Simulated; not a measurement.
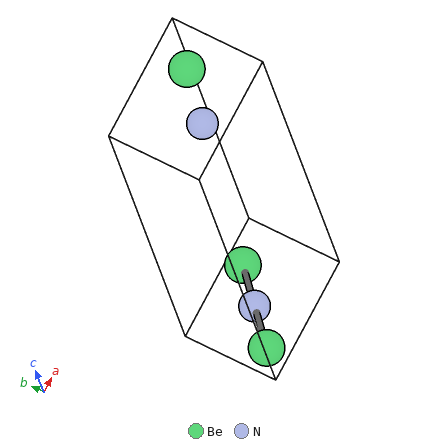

System: Be₃N₂, space group R3m (No. 160). The picture shows the cell.

The given structure:
```xyz
5
Lattice="1.4175 0.8184 4.8523 -1.4175 0.8184 4.8523 0.0000 -1.6368 4.8523" Properties=species:S:1:pos:R:3 pbc="T T T"
Be    0.0000    0.0000   12.5032
Be    0.0000    0.0000    4.6240
Be    0.0000    0.0000    1.2940
N     0.0000    0.0000    2.9723
N     0.0000    0.0000   10.3131
```

Input of one of the runs behind the figure:
```
crystal:
  lattice:
    - [1.4175458648, 0.8184204866, 4.8523276443]
    - [-1.4175458648, 0.8184204866, 4.8523276443]
    - [0.0, -1.6368409733, 4.8523276443]
  atoms:
    - { symbol: Be, position: [0.8589138259, 0.8589138259, 0.8589138259] }
    - { symbol: Be, position: [0.317645775, 0.317645775, 0.317645775] }
    - { symbol: Be, position: [0.0888920371, 0.0888920371, 0.0888920371] }
    - { symbol: "N", position: [0.2041814104, 0.2041814104, 0.2041814104] }
    - { symbol: "N", position: [0.7084669516, 0.7084669516, 0.7084669516] }
basis:
  ecutwfc: 420
kpoints:
  mp_grid: { grid: [9, 9, 9] }
hamiltonian:
  xc: pbesol
scf:
  occupations: { method: fixed }
output:
  eigenvalues: true
phonons:
  method: dfpt
  dielectric: true
  rigid_motions: translations
  eigenvectors: true
```

Computed with an electronic-structure code: mode Grüneisen parameters, minus d ln(frequency) over d ln(volume), from cells at 0.98 and 1.02 times the rest volume with shape and atoms relaxed, modes matched by rank; plane waves with PAW datasets, Γ-centred k mesh. Level: PBEsol, no spin polarisation.

| setting | value |
| --- | --- |
| wave cutoff | 420 eV |
| k mesh | 9×9×9 |
| occupations | fixed |
| phonon method | linear response |
| q mesh | 1×1×1 |

Describe the result: the mode Grüneisen parameters against frequency.

They run from 0.47 to 2.06; none is negative, so every mode shown stiffens under compression.

```json
{"at": "(0 0 0)", "frequency (cm⁻¹)": "354.8", "γ": "0.47"}
{"at": "(0 0 0)", "frequency (cm⁻¹)": "354.8", "γ": "0.47"}
{"at": "(0 0 0)", "frequency (cm⁻¹)": "401.6", "γ": "0.99"}
{"at": "(0 0 0)", "frequency (cm⁻¹)": "471.3", "γ": "2.06"}
{"at": "(0 0 0)", "frequency (cm⁻¹)": "471.3", "γ": "2.06"}
{"at": "(0 0 0)", "frequency (cm⁻¹)": "595.5", "γ": "1.82"}
{"at": "(0 0 0)", "frequency (cm⁻¹)": "595.5", "γ": "1.82"}
{"at": "(0 0 0)", "frequency (cm⁻¹)": "705.1", "γ": "1.10"}
{"at": "(0 0 0)", "frequency (cm⁻¹)": "840.6", "γ": "1.47"}
{"at": "(0 0 0)", "frequency (cm⁻¹)": "927.9", "γ": "1.08"}
{"at": "(0 0 0)", "frequency (cm⁻¹)": "938.2", "γ": "1.23"}
{"at": "(0 0 0)", "frequency (cm⁻¹)": "938.2", "γ": "1.23"}
```

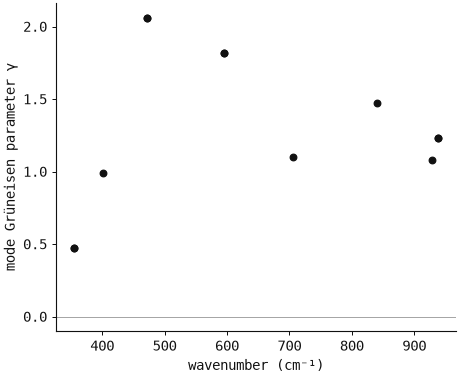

Keep in mind: odd k mesh can miss points on the zone edge.

Wall-clock times: PBEsol cell relaxation (5 atoms), 10 s; PBEsol fixed-volume relaxation (2 runs, 5 atoms), 28 to 45 s each; PBEsol phonon run (3 runs), 2.9 to 3.2 min each. They ran on one thread (processor not recorded). Each time covers all that its run computed. The program was a development build.
